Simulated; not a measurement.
# A point defect in Al2O3: what the electrons do

Supercell: a = 7.43 Å, b = 7.43 Å, c = 10.76 Å, α = 105.86°, β = 108.15°, γ = 98.80°.

Theory: DFT PBE, scalar-relativistic, plane waves, PAW.

Core electrons are frozen (PAW), so the maps are meaningful between the atoms, not at the nuclei.

Part 1: The defect

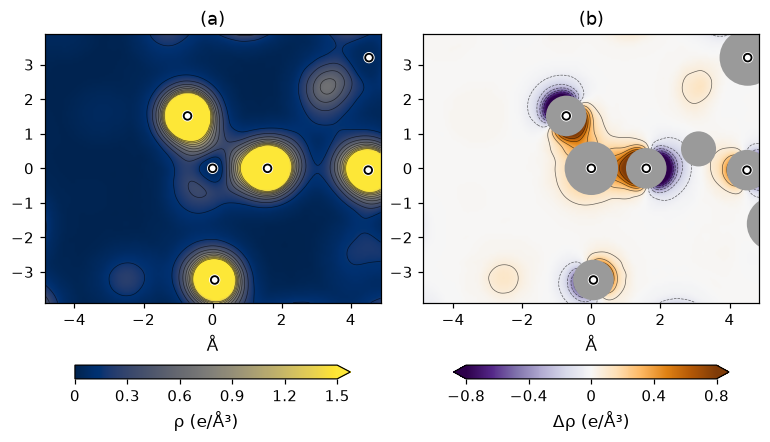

A point defect in Al2O3, in a 40-site supercell (relaxed): (a) valence pseudo-density and (b) its difference from the perfect crystal, on a plane through the defect site (centre) and two of its neighbours; periodic copies of the defect may show near the edges. Circles mark nuclei; grey discs cover the cores in (b).

Host space group Cmc2_1; k mesh 2×2×2, Gaussian smearing of 0.05 eV; spin-polarised. The host cell comes from a database of computed structures, not from a measurement. Periodic copies of the defect are only 7.4 Å apart, so its states may overlap. The defect started at one place with small seeded moments; other sites and spin states weren't tried.

Question: Which defect is it: an oxygen vacancy, Si on an aluminium site or interstitial Li?

Answer: Si on an aluminium site: the site holds an atom whose density differs from that of its host twins. Counted by group (filled d shells left out), the cell holds 1 valence electron more than the perfect one, and no moment. The electron count is odd, yet no moment remains: both spins share partly filled bands (by smearing, or filled at some k-points only), which isn't shown to be the ground state.

Part 2: States near the Fermi level

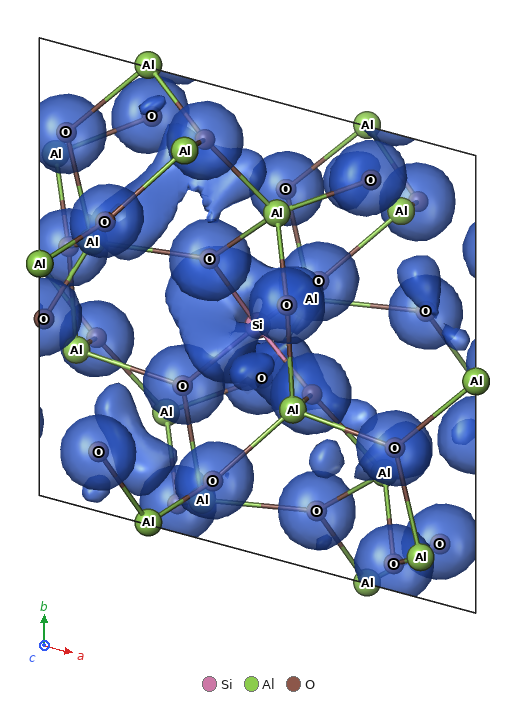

*Si on an aluminium site in Al2O3 (40-site supercell, relaxed). Density of the Kohn–Sham states between −0.25 and +0.25 eV from the Fermi level, scaled to one electron: blue surface at 0.004 1/Å³, in the supercell (defect at the centre) seen along the c axis.*

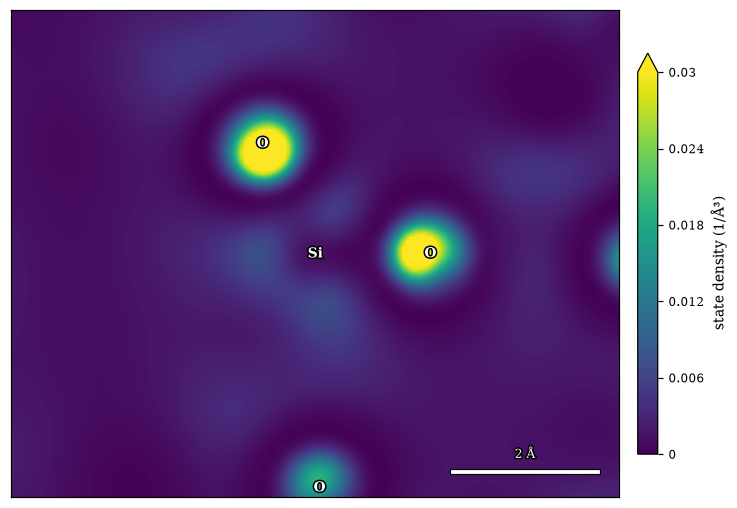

The same field as a map on a plane through the defect site (centre) and two of its neighbours; periodic copies of the defect may show near the edges.

Question: Describe this state.

Answer: The summed density of these states is spread over much of the cell: about 20 % lies on the five atoms within 1.7 Å of the site, out of 40. Shares are sums over atomic cells sized by the Bader volumes. Projected on a minimal set of atomic orbitals, a measure other than the cells, its character is Al 3s (30 %), Al 3p (30 %) and O 2s (25 %). The window holds 2.0 one-electron states a cell. The perfect supercell's gap on this k mesh is 4.4 eV (semilocal functionals narrow gaps, and a coarse mesh can miss the band edges). The defect cell has no gap at its Fermi level, and these states belong to a host band.

Part 3: Changing the charge

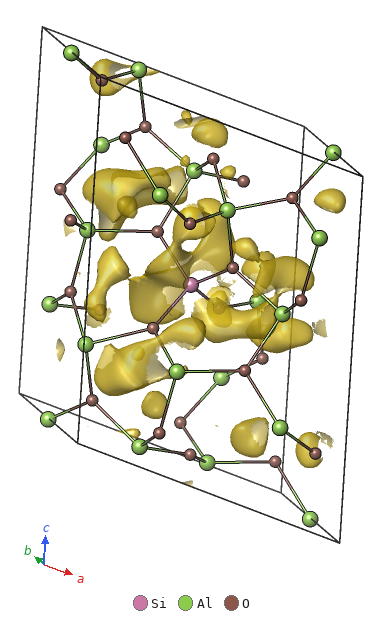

Si on an aluminium site in Al2O3 (40-site supercell, charge +1 at the neutral defect's positions). Change of density from the neutral defect, for each electron removed, positive where density is lost: yellow surfaces at +0.004, none at −0.004 1/Å³, in the supercell (defect at the centre) seen slightly off an axis (the regions close to the nuclei are left out). Cores are masked to 0.8 Å (Si), 0.8 Å (Al) and 0.6 Å (O).

Host space group Cmc2_1; k mesh 2×2×2, Gaussian smearing of 0.05 eV; spin-polarised; the charge is compensated by a uniform background, with no correction for the cell's size. The host cell comes from a database of computed structures, not from a measurement. Periodic copies of the defect are only 7.4 Å apart, so its states may overlap. The defect started at one place with small seeded moments; other sites and spin states weren't tried.

Question: Where does the charge come from or go?

Answer: The map is the change of the whole density, so it holds the host's screening as well as the carrier: under 10 % of it stands above the even share that like atoms far from the site hold, and about 20 % lies on the five atoms within 1.7 Å of the site, out of 40. The largest shares are on one O atom 1.6 Å from the site (under 10 %) and one O atom 3.9 Å from the site (under 10 %).
- Shares are sums over atomic cells sized by the Bader volumes.
- Neither charge state keeps a moment in this calculation; in the one with an odd electron count both spins share partly filled bands, which isn't shown to be the ground state.
- The neutral cell has no gap at its Fermi level: its highest electrons sit in a partly filled band, so moments needn't be whole; PBE's narrow gaps, its spreading of carriers and the small cell can add to this.

Run times: 2.5 min (neutral defect), 6.5 s (perfect supercell), 21 s (state densities) and 2.5 min (charged defect), on 4 threads of Arm Neoverse V1, on a shared host.
